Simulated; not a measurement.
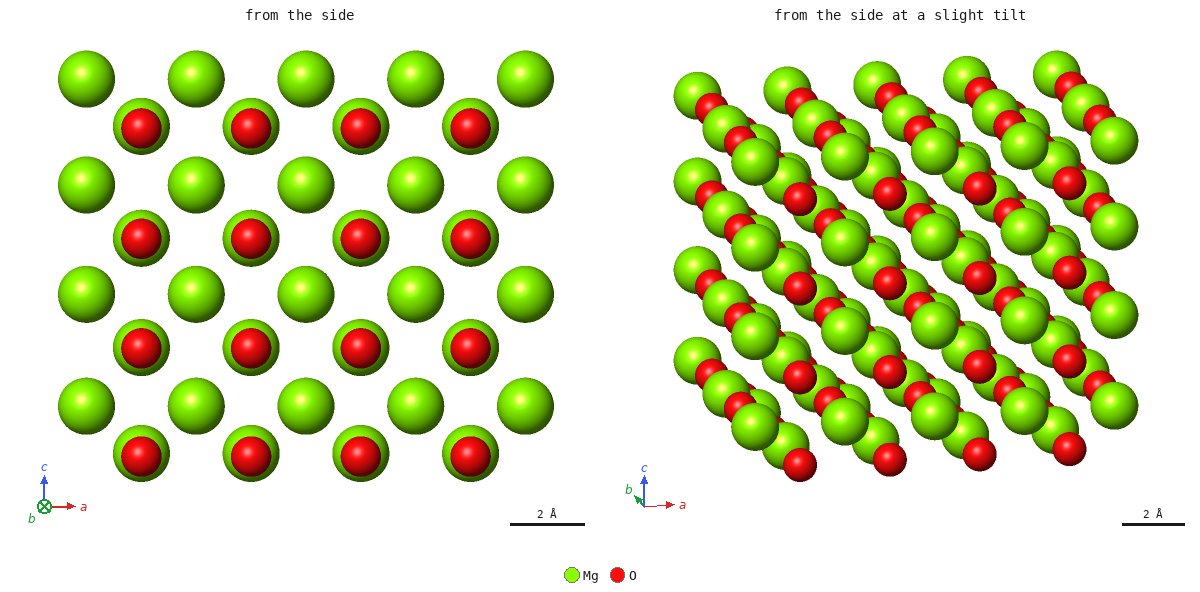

A spheres-only picture of a periodic slab, seen from the side and from the side at a slight tilt. The surface normal points up in side views; the vacuum is left out. 4×2 cells are drawn in the plane, with atoms at the edges repeated.

The cell holds 8 Mg, 8 O. The slab was cut from bulk MgO (Fm-3m).

Question: How is each face terminated?

Answer: The top face ends in Mg and O, the bottom face in Mg and O. The two faces are alike.

Question: Read the thickness off the scale bar.

Answer: About 10 Å from the lowest to the highest atom.

Question: What layers make up the slab, from top to bottom?

Answer: Eight planes: MgO / MgO / MgO / MgO / MgO / MgO / MgO / MgO.

Question: Name the surface by its Miller indices.

Answer: (1 1 0).

Computational set-up: DFT r2SCAN, scalar-relativistic, plane waves, PAW, plane-wave cutoff 500 eV, 9×6×1 k-mesh, Gaussian smearing of 0.05 eV, no spin polarisation.

Question: Give the band edges against the vacuum level at the top face.

Answer: The valence edge lies 4.83 eV below it (ionisation potential) and the conduction edge 2.10 eV (electron affinity). These are Kohn-Sham band edges, only estimates of the true removal and addition energies, and on cut faces they can belong to dangling-bond states in place of the bulk bands.

It goes back to a measured structure from the Crystallography Open Database, from which, or from its relaxed cell, a slab was cut. The atoms were relaxed in a fixed cell with the program, DFT r2SCAN, scalar-relativistic, plane waves, PAW.

Timing: the r2SCAN relaxation behind this (16 atoms in its input) needed 4.8 min of wall time on 2 threads of Arm Neoverse V2, with a peak memory of 1.5 GiB. Launch command: `dft run input.yaml --threads 2 --pin off --max-ram 5120MiB --backend cpu --events-out ev --progress --plain --runs-dir out`. The host was shared, so the time is rough. The program was a development build.
